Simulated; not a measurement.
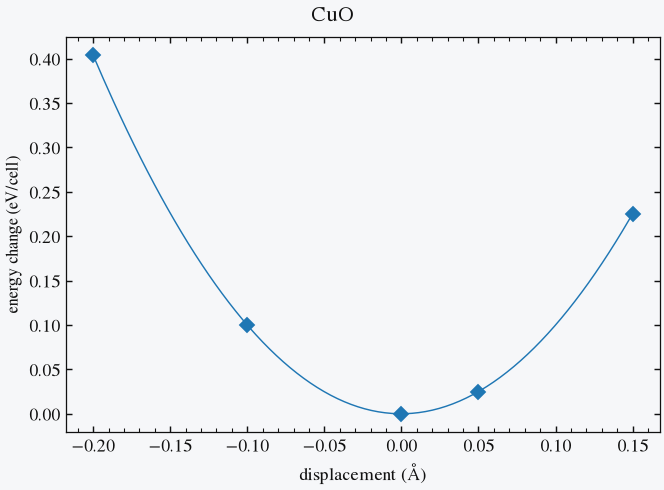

The plot gives the computed energy change against displacement for CuO, space group Cccm (No. 66).

The given structure:
```xyz
4
Lattice="2.0425 -2.0504 0.0000 2.0425 2.0504 0.0000 0.0000 0.0000 5.0923" Properties=species:S:1:pos:R:3 pbc="T T T"
Cu    1.0213    1.0252    0.0000
Cu    1.0213   -1.0252    2.5461
O     2.0425    0.0000    1.2731
O     2.0425    0.0000    3.8192
```

Computed with an electronic-structure code: all atoms of one element of a crystal moved along a line, all else fixed, by plane-wave density functional theory with PAW datasets, free energies less that of the undisturbed cell; scalar-relativistic. Level: PBEsol, no spin polarisation.

| setting | value |
| --- | --- |
| wave cutoff | 420 eV |
| k mesh | 16×16×10 |
| occupations | Gaussian |
| smearing width | 0.15 eV |
| k shift | (0, 0, 0) (mesh steps) |
| start | relaxed |
| moved element | Cu |
| direction | (0.7071, 0.7071, 0) (Cartesian unit vector) |

Q: Is the given structure stable along this path?

A: Yes: the energy rises on both sides of the starting structure, which is therefore a minimum along this path.

Keep in mind: no spin polarisation, a magnetic state may lie lower.

Time and hardware: 5 of the runs behind this (PBEsol single point; inputs of 4 atoms) took 29 to 78 s of wall time each (median 75 s), on one thread of Arm Neoverse V2. Launch command: `dft run input.yaml --threads 1 --pin off --max-ram 2560MiB --backend cpu --events-out ev --progress --plain --runs-dir out`. The hosts were shared, and the program was a development build.
